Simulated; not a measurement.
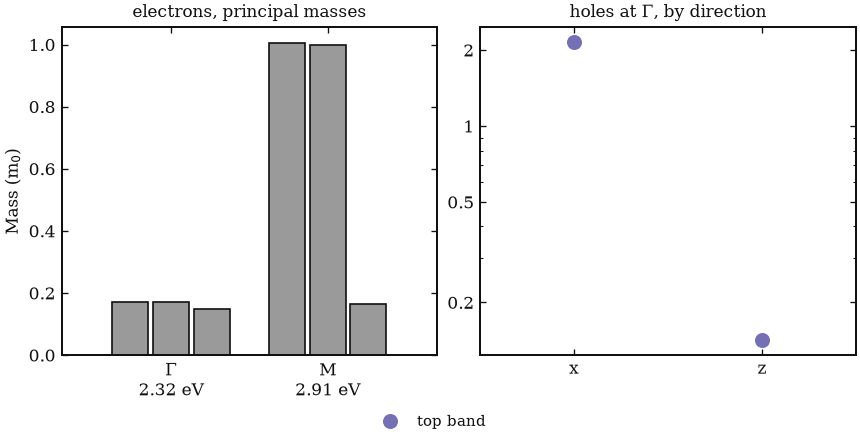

Effective masses at the band extrema of wurtzite MgTe, space group P6_3mc (No. 186), 4 atoms in the cell (a = 4.520 Å, c = 7.330 Å (hexagonal axes)), in units of the free-electron mass, from finite differences of the levels. Left, the three principal masses of each conduction valley, with its energy above the valence top; right, the masses of the band at the valence top.

Method: LDA, all-electron LAPW, no spin polarisation, no spin-orbit coupling, 6×6×4 k mesh.

What are the masses of the lowest valley?

It lies at Γ, 2.32 eV above the valence top, with one mass of 0.149 and two of 0.17. Its 1 equivalent valley gives a density-of-states mass N^(2/3) (m1 m2 m3)^(1/3) = 0.162.

How do the hole masses depend on direction?

Along x (in the plane) 2.15; along z (along c) 0.142.

Not shown: two further valence bands at Γ, 0.150 eV under the top.

| valley | energy (eV) | valleys | m1 | m2 | m3 |
| --- | --- | --- | --- | --- | --- |
| Γ | 2.32 | 1 | 0.17 | 0.17 | 0.149 |
| M | 2.91 | 3 | 1.01 | 0.999 | 0.165 |

Spin-orbit coupling is left out, which matters for Te. LDA, GGA and most meta-GGA functionals understate gaps. An understated gap makes light masses too light.

The run behind this (4 atoms in its input) needed 50 s on one thread of Arm Neoverse V1, with a peak memory of 0.36 GiB. The command was `dft run input.yaml --threads 1 --pin off --max-ram 3072MiB --backend cpu --events-out ev --progress --plain --runs-dir out`. The host was shared with other jobs. The program was a development build.
